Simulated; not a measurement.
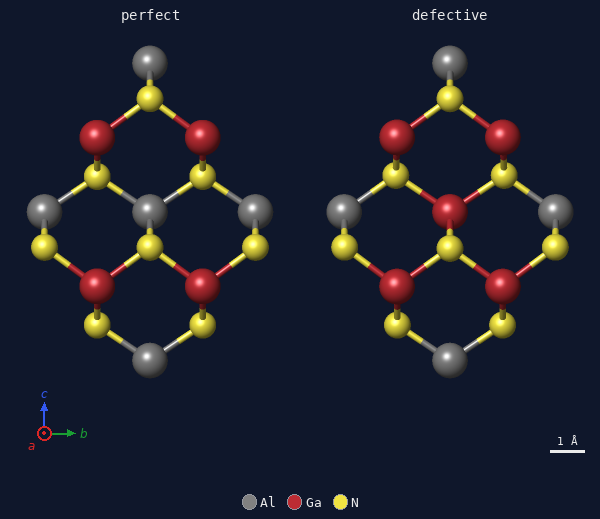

Left: perfect AlGaN₂. Right: the same region with one point defect, after relaxing the atoms in a supercell of 32 sites. Style: ball-and-stick. Shown: the atoms within 4.6 Å of one point, in a slice 5.0 Å thick across the line of sight, along the a axis.

Level of theory: DFT PBE, scalar-relativistic, plane waves, PAW. Settings: plane-wave cutoff 420 eV; k-point mesh 2 × 2 × 2; occupations gaussian; smearing width 0.01 eV; mesh shifted by (0.5, 0.5, 0.5); no spin polarisation. The cell is small and the k-mesh coarse, so the numbers are rough. The axes drawn are those of the host's conventional cell.

**What kind of defect was made?**

An aluminium atom is replaced by gallium.

The charge state of the cell is 0.

**What does the relaxation do around it?**

In the host the Al atom has 4 N at 1.91 Å; the Ga atom ends with 4 N at 1.96 Å. Of the host's atoms, a nitrogen atom moves furthest from its site, by 0.06 Å. Relaxing the atoms from the host's sites lowers the energy by 0.12 eV. At a tolerance of 0.02 Å the relaxed supercell has space group I-42m.

Wall times with 32 atoms in the input, where recorded: PBE single point, 12 s on 4 threads of Arm Neoverse N1; PBE relaxation, 30 s on 4 threads of Arm Neoverse V1. Each time covers all that its run computed. The machines were shared, so the times are rough. The program was a development build.
